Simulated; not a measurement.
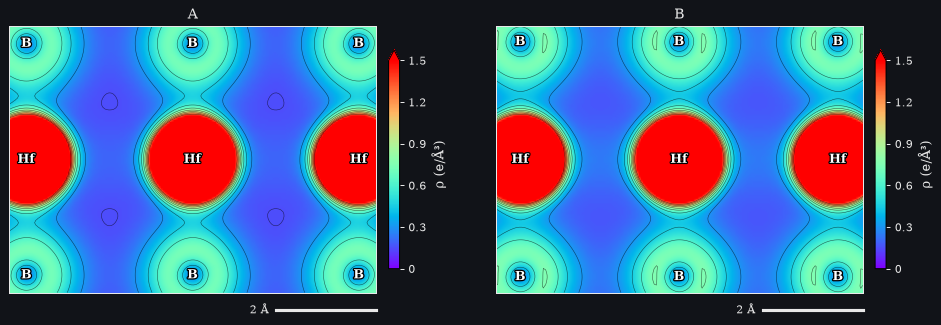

HfB. The valence pseudo-density of two cells that differ in size and shape, on the (11̄0) plane of each (indices in the axes of the calculation cell), at one length scale and on one colour scale: A has 12.7 Å³ an atom and B 11.8.

Space group I4/mmm; computed without spin polarisation.

Theory: DFT PBE, scalar-relativistic, plane waves, PAW.

The density is the valence pseudo-density of a PAW calculation; it isn't the true density close to the nuclei.

The larger cell:

```
Hf B
1.0
     0.00000    2.34465    2.31000
     2.34465    0.00000    2.31000
     2.34465    2.34465    0.00000
Hf B
1 1
Direct
  0.50000 0.50000 0.50000
  0.00000 0.00000 0.00000
```

The smaller cell: a = 3.243 Å, b = 3.243 Å, c = 3.169 Å, α = 60.76°, β = 60.76°, γ = 58.49°.

> What changes from the larger cell to the smaller?

From the larger cell to the smaller, one Hf–B contact goes from 2.31 to 2.34 Å, and the density at its midpoint from 0.51 to 0.47 e/Å³; the pressure goes from 22 to 44 GPa.

Run times: of two timed runs behind this (PBE single point; inputs of 2 atoms), the shorter took 27 s of wall time and the longer 33 s, on one thread of Arm Neoverse N1. The hosts were shared, so the times are rough. The program was a development build.
